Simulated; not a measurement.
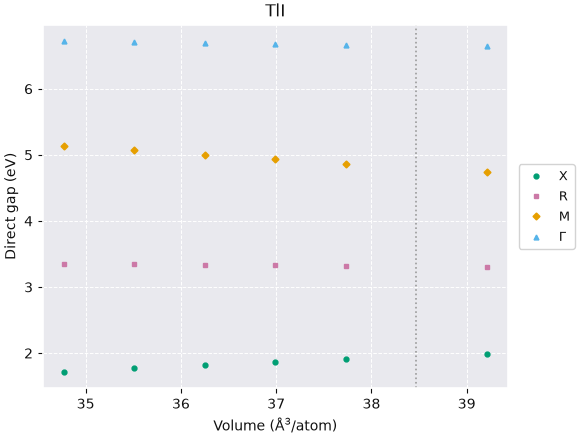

Direct gap at each named k point. One run is left out (dotted line).

System: CsCl-type TlI, space group Pm-3m, 2 atoms in the cell. The cell is scaled uniformly. Level of theory: PBEsol, all-electron LAPW, no spin polarisation, no spin-orbit coupling, 6×6×6 k mesh, Fermi-Dirac smearing of 0.05 eV.

| volume | X (eV) | R (eV) | M (eV) | Γ (eV) | pressure (GPa) |
| --- | --- | --- | --- | --- | --- |
| 34.77 Å³/atom | 1.72 | 3.34 | 5.14 | 6.72 | 0.4 |
| 35.51 Å³/atom | 1.77 | 3.34 | 5.07 | 6.71 | −0.1 |
| 36.25 Å³/atom | 1.82 | 3.34 | 5.00 | 6.69 | −0.5 |
| 36.99 Å³/atom | 1.86 | 3.33 | 4.93 | 6.68 | −0.9 |
| 37.73 Å³/atom | 1.91 | 3.32 | 4.87 | 6.67 | −1.2 |
| 39.21 Å³/atom | 1.98 | 3.31 | 4.74 | 6.64 | −1.8 |

Q: What does the missing run, at 38.47 Å³/atom, give?

A: Fits through the other points against the logarithm of the volume give 1.95 eV at X, 3.32 eV at R, 4.80 eV at M and 6.65 eV at Γ (straight lines). The run itself gives 1.95, 3.32, 4.80 and 6.65 eV, within 0.01 eV of the estimates.

Q: What are the deformation potentials dE/d ln V?

A: Straight lines against ln V have slopes of +2.2 eV at X, −0.3 eV at R, −3.3 eV at M and −0.7 eV at Γ.

The smallest gap over all k points computed is 1.28, 1.37, 1.45, 1.52, 1.59, 1.65 and 1.71 eV in turn; it lies up to 0.43 eV under the lowest value plotted. Spin-orbit coupling is left out, which matters for Tl and I.

Timing: 7 timed runs behind this (PBEsol single point; inputs of 2 atoms) took 7.2 to 10 s of wall time each (median 8.7 s), on one thread of AMD EPYC 7R43 (Zen 3). Launch command: `dft run input.yaml --threads 1 --pin off --max-ram 3072MiB --backend cpu --events-out ev --progress --plain --runs-dir out`. The hosts were shared with other jobs. The program was a development build.
